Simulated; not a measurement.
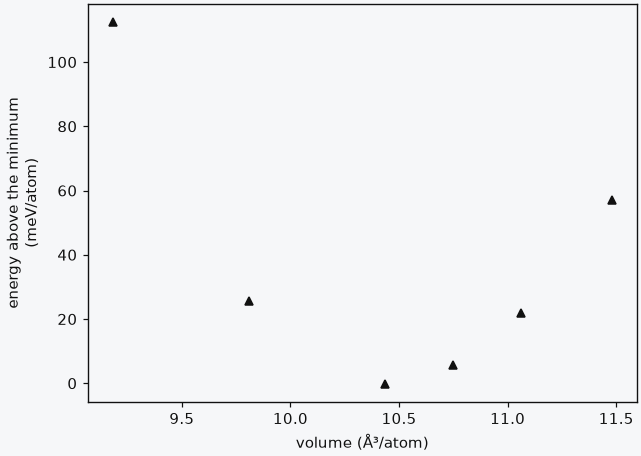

The plot gives the computed energy above the minimum against volume for Ti₃O₅, space group C2/c (No. 15).

Starting cell:
```yaml
crystal:
  lattice:
    - [4.99903, 0.00009, -0.00007]
    - [2.49942, 5.02791, 0.00429]
    - [0.00005, 2.70449, 6.64504]
  atoms:
    - { symbol: Ti, position: [0.88601, 0.25408, 0.78296] }
    - { symbol: Ti, position: [0.85991, 0.25408, 0.28296] }
    - { symbol: Ti, position: [0.14009, 0.74592, 0.71704] }
    - { symbol: Ti, position: [0.11399, 0.74592, 0.21704] }
    - { symbol: Ti, position: [0.50000, 0.00000, 0.50000] }
    - { symbol: Ti, position: [0.50000, 0.00000, 0.00000] }
    - { symbol: O, position: [0.47358, 0.37989, 0.84694] }
    - { symbol: O, position: [0.68565, 0.00000, 0.25000] }
    - { symbol: O, position: [0.23921, 0.83648, 0.44075] }
    - { symbol: O, position: [0.92431, 0.83648, 0.94075] }
    - { symbol: O, position: [0.52642, 0.62011, 0.15306] }
    - { symbol: O, position: [0.76079, 0.16353, 0.55925] }
    - { symbol: O, position: [0.31435, 0.00000, 0.75000] }
    - { symbol: O, position: [0.85347, 0.62011, 0.65306] }
    - { symbol: O, position: [0.07569, 0.16352, 0.05925] }
    - { symbol: O, position: [0.14653, 0.37989, 0.34694] }
```

Calculation: third-order Birch-Murnaghan fit to density functional energies at scaled volumes of the given relaxed cell, shape and atoms relaxed at each volume (as far as symmetry leaves them free); energies count from the fitted minimum; plane waves with PAW datasets, Γ-centred k mesh. Level: PBEsol, no spin polarisation.

- wave cutoff: 420 eV
- k mesh: 8×8×6
- occupations: Gaussian
- smearing width: 0.1 eV

The points at volume 9.496 Å³/atom and 10.122 Å³/atom are left out of the plot. What values does the calculation give there?

```
volume (Å³/atom)  energy above the minimum (meV/atom)
           9.496                                 60.6
          10.122                                  6.0
```

Note: no spin polarisation, a magnetic state may lie lower; structure snapped to symmetry.

Wall-clock times with 16 atoms in the input, where recorded: PBEsol fixed-volume relaxation (7 runs), 36 to 73 s each; PBEsol cell relaxation, 3.9 min. They ran on 4 threads of AMD EPYC 9R45 (Zen 5). Launch command: `dft run input.yaml --threads 4 --pin off --max-ram 10240MiB --backend cpu --events-out ev --progress --plain --runs-dir out`. This isn't a like-for-like benchmark. The hosts were shared, so the times are rough. The program was a development build.
